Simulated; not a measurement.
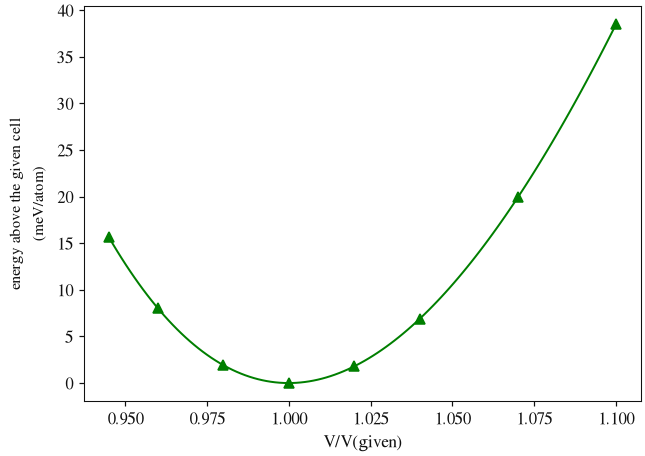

The picture above shows the energy above the given cell against V/V(given) for EuNiGe₃, space group I4mm (No. 107).

Starting cell:
```xyz
5
Lattice="-2.1912 2.1912 4.9870 2.1912 -2.1912 4.9870 2.1912 2.1912 -4.9870" Properties=species:S:1:pos:R:3 pbc="T T T"
Eu    0.0000    0.0000   -0.0011
Ge    2.1912    0.0000    2.4705
Ge    0.0000    2.1912    2.4705
Ge    0.0000    0.0000    5.8166
Ni    0.0000    0.0000    3.4613
```

Computed with an electronic-structure code: plane-wave density functional theory, PAW datasets, Gaussian smearing 0.05 eV: equation of state, the given cell scaled in volume with shape and atoms relaxed at each volume (as far as symmetry leaves them free); third-order Birch-Murnaghan fit. Level: PBE+U, collinear spin. Hubbard U_eff: Eu 6 eV. The state reached is ferromagnetic.

- PAW set: soft_2
- wave cutoff: 420 eV
- k mesh: 8×8×8

V(given) is 19.16 Å³/atom.

This calculation gives: equilibrium volume 19.15 Å³/atom and bulk modulus 77.6 GPa.

Now Ni is replaced by Rh on all its sites, which gives EuGe₃Rh in the same structure. Predict the effect.

The equilibrium volume rises from 19.15 to 20.31 Å³/atom (+6.1 %) and the bulk modulus rises from 77.6 to 81.7 GPa (+5.3 %).

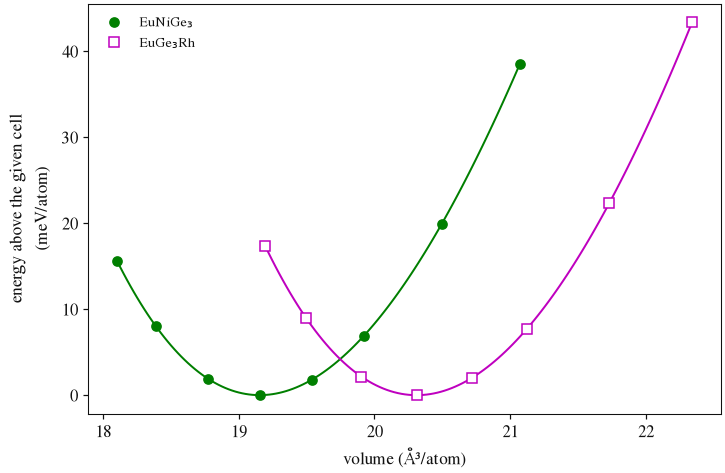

The two results together.

For both, limits of the calculation: filled bands differ between k-points; not tested for a lower state; state of the open shells carried from another run.

V0 and the bulk modulus come from third-order Birch–Murnaghan fits.

Timing: 16 of the runs behind this (inputs of 5 atoms) took 88 s to 2.3 min of wall time each (median 1.9 min), on 4 threads of Arm Neoverse V2. Launch command: `dft run input.yaml --threads 4 --pin off --max-ram 7168MiB --backend cpu --events-out ev --progress --plain --runs-dir out`. The hosts were shared, and the program was a development build.
